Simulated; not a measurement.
System: MoP₂, space group Cmc2_1 (No. 36).

The given structure:
```
Mo P
1.0
     1.58170   -5.59848    0.00000
     1.58170    5.59848    0.00000
     0.00000    0.00000    4.99442
Mo P
2 4
Direct
  0.90647 0.09353 0.49907
  0.09353 0.90647 0.99907
  0.56912 0.43088 0.38023
  0.43088 0.56912 0.88023
  0.29965 0.70035 0.19571
  0.70035 0.29965 0.69571
```

Computed with an electronic-structure code: volume and cell lengths of one structure relaxed by several density functionals; plane waves with PAW datasets, Γ-centred k mesh. All runs: no spin polarisation.

- occupations: Gaussian
- smearing width: 0.1 eV

The space group named is that of the starting cell.

What does the calculation give for the volume by functional? The cases: PBE; LDA; PBE+D3(BJ).

LDA gives 14.167 Å³/atom, PBE+D3(BJ) 14.289 Å³/atom and PBE 14.808 Å³/atom.

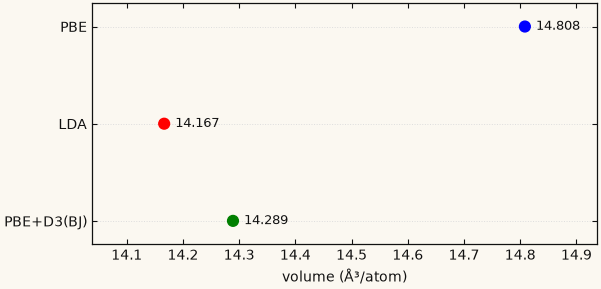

Wall times with 6 atoms in the input, where recorded: LDA cell relaxation, 2.3 min; PBE+D3(BJ) cell relaxation, 2.4 min; PBE cell relaxation, 2.6 min. They ran on 2 threads of Arm Neoverse V2. This isn't a like-for-like benchmark. The hosts were shared, and the program was a development build.
